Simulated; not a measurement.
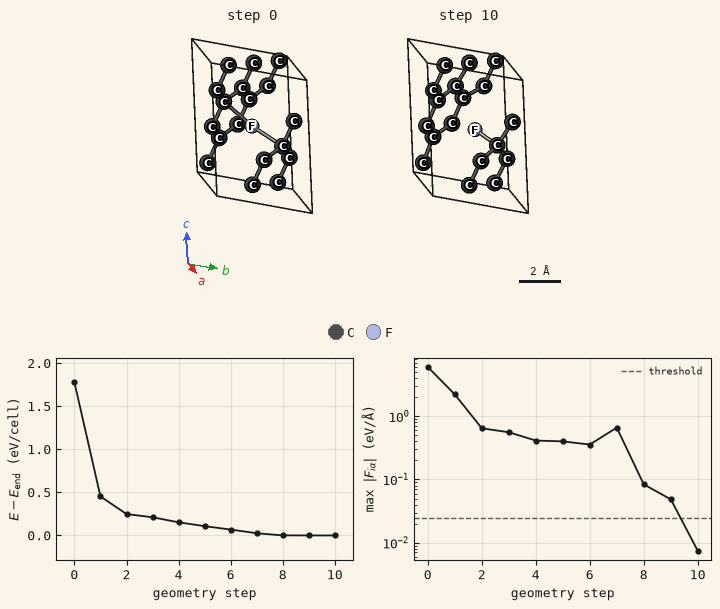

First and last geometry of a relaxation of a defect cell of composition C18F, with the history of the run. A ball-and-stick model of the cell of the calculation (origin shifted), seen slightly off an axis.

Case: F interstitial, charge +0, atoms relaxed at the host's cell.

The calculation used an electronic-structure code, DFT PBE+D3(BJ), scalar-relativistic, plane waves, PAW. Set-up: plane-wave cutoff 420 eV; k-point mesh 4 × 4 × 4; occupations gaussian; smearing width 0.01 eV; mesh shifted by (0.5, 0.5, 0.5); collinear spin; atoms relaxed in a fixed cell; force threshold 0.025 eV/Å; at most 45 steps.

Read the history and describe the run.

It converged. After 10 geometry steps the energy has fallen by 1.779 eV per cell of the calculation. Largest force component: 6 eV/Å at the start, 0.0074 eV/Å at the end. The atom that moves furthest is the F atom (0.39 Å roughly along [1 3 −1]). Largest moves by element: F 0.39 Å, C 0.17 Å. The cell stays as it was. Some distances before and after: C–F 1.903 → 2.404 Å, C–F 1.911 → 1.484 Å, C–C 1.423 → 1.471 Å, C–C 1.423 → 1.409 Å. Among the angles between lasting bonds that change: C–C–C 120.0° → 117.4°. The program noted that the starting moments weren't kept.

Limits of the set-up: the periodic images lie only 5.1 Å apart, so the values are limited by the cell's size.

Time and hardware: the PBE+D3(BJ) relaxation behind this (19 atoms in its input) took 6.8 min of wall time on 4 threads of Intel Xeon Platinum 8259CL (Skylake/Cascade Lake), with a peak memory of 0.92 GiB. Command: `dft run input.yaml --threads 4 --pin off --max-ram 8192MiB --backend cpu --events-out ev --progress --plain --runs-dir out`. The machine was shared, so the time is rough. The program was a development build.
